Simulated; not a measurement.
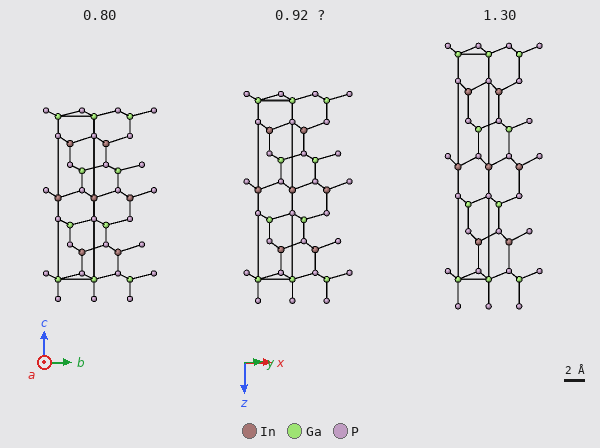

Energy scan for a crystal of InGaP2 (R3m), in which the ratio of the cell's length along z to its lengths across, counted as 1 for the reference, is changed at fixed volume (a c/a path), with the atoms kept at their fractional coordinates. x, y and z are the Cartesian axes of the input. Style: ball-and-stick. Shown: the conventional cell (3 times the calculation's cell), repeated 2 × 2 × 1 with one cell outlined, along the a axis. Lengths and directions refer to the drawn axes.

Theory: DFT PBEsol, scalar-relativistic, plane waves, PAW. Settings: plane-wave cutoff 420 eV; k-point mesh 12 × 12 × 12; occupations gaussian; smearing width 0.05 eV; no spin polarisation. Energies (free energies at the smearing named) are counted from the cell as listed in its source, which wasn't relaxed.

```json
{"axial ratio over its reference value": "0.80", "ΔE (meV/atom)": "413"}
{"axial ratio over its reference value": "0.85", "ΔE (meV/atom)": "207"}
{"axial ratio over its reference value": "0.92", "ΔE (meV/atom)": "?"}
{"axial ratio over its reference value": "0.96", "ΔE (meV/atom)": "12"}
{"axial ratio over its reference value": "1.00", "ΔE (meV/atom)": "0"}
{"axial ratio over its reference value": "1.05", "ΔE (meV/atom)": "15"}
{"axial ratio over its reference value": "1.10", "ΔE (meV/atom)": "55"}
{"axial ratio over its reference value": "1.20", "ΔE (meV/atom)": "186"}
{"axial ratio over its reference value": "1.30", "ΔE (meV/atom)": "352"}
```

### Estimate the missing energy from the other rows, and compare with the calculation.

A straight line between the two neighbours gives 83 meV/atom. A cubic through the four nearest rows (0.80, 0.85, 0.96, 1.00) gives, with Lagrange weights, (−0.1400)(413) + (0.4655)(207) + (0.9545)(12) + (−0.2800)(0) = 50 meV/atom. The calculation gives 50 meV/atom, so the cubic is right to the digits shown and the straight line 33 meV/atom too high, as the curve bends upwards here.

The whole profile:

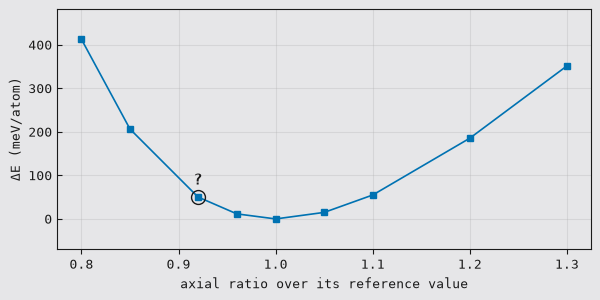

Run times: 9 of the runs behind this (PBEsol single point; inputs of 4 atoms) took 24 to 29 s of wall time each (median 26 s), on one thread of Intel Xeon Platinum 8488C (Sapphire Rapids). Launch command: `dft run input.yaml --threads 1 --pin off --max-ram 2560MiB --backend cpu --events-out ev --progress --plain --runs-dir out`. The hosts were shared with other jobs. The program was a development build.
